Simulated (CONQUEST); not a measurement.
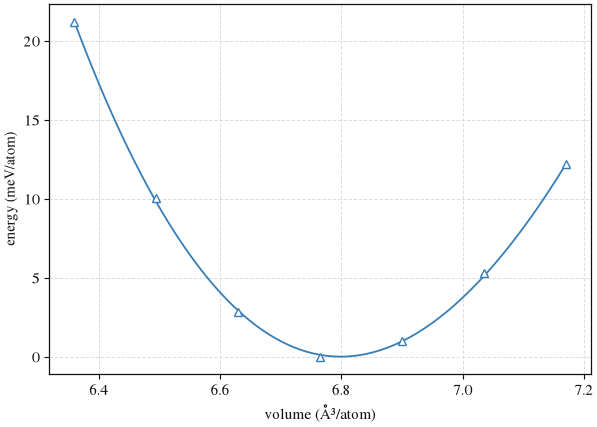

The figure shows the energy against volume.

Calculation (CONQUEST 1.3): DFT in numerical atomic orbitals with pseudopotentials, no spin polarisation; energies at scaled volumes of the given cell, shape and fractions fixed, counted from the fit's minimum, third-order Birch-Murnaghan fit. Level: PBEsol.

For which of these solids was it computed?
A. Hf, P6_3/mmc (No. 194)
B. Bi, R-3m (No. 166)
C. Be₂C, Fm-3m (No. 225)
D. YC₂, I4/mmm (No. 139)

Answer. C, Be₂C: energy from −0.02 meV/atom to 21.18 meV/atom, V0 6.799 Å³/atom, B0 212 GPa. The others give: Bi, energy from 0.15 meV/atom to 24.77 meV/atom, V0 35.19 Å³/atom, B0 49.4 GPa; Hf, energy from 0.33 meV/atom to 54.69 meV/atom, V0 21.79 Å³/atom, B0 117 GPa; YC₂, energy from 0.11 meV/atom to 25.92 meV/atom, V0 13.86 Å³/atom, B0 151 GPa.

For Bi, limits of the calculation: spin-orbit coupling left out, heavy elements; the atomic fractions, and in a volume scan the shape, are frozen while scaling, which makes layered, chain and framework solids too stiff.

For Hf, limits of the calculation: the atomic fractions, and in a volume scan the shape, are frozen while scaling, which makes layered, chain and framework solids too stiff.

For YC₂, limits of the calculation: the atomic fractions, and in a volume scan the shape, are frozen while scaling, which makes layered, chain and framework solids too stiff.

Cost: 4 timed runs behind this (PBEsol equation of state) took 8.8 to 34 min of wall time each, on one thread of Intel Xeon 6975P-C (Granite Rapids) or Intel Xeon at 2.5 GHz (Skylake/Cascade Lake). The hosts were shared with other jobs, which can slow a run.
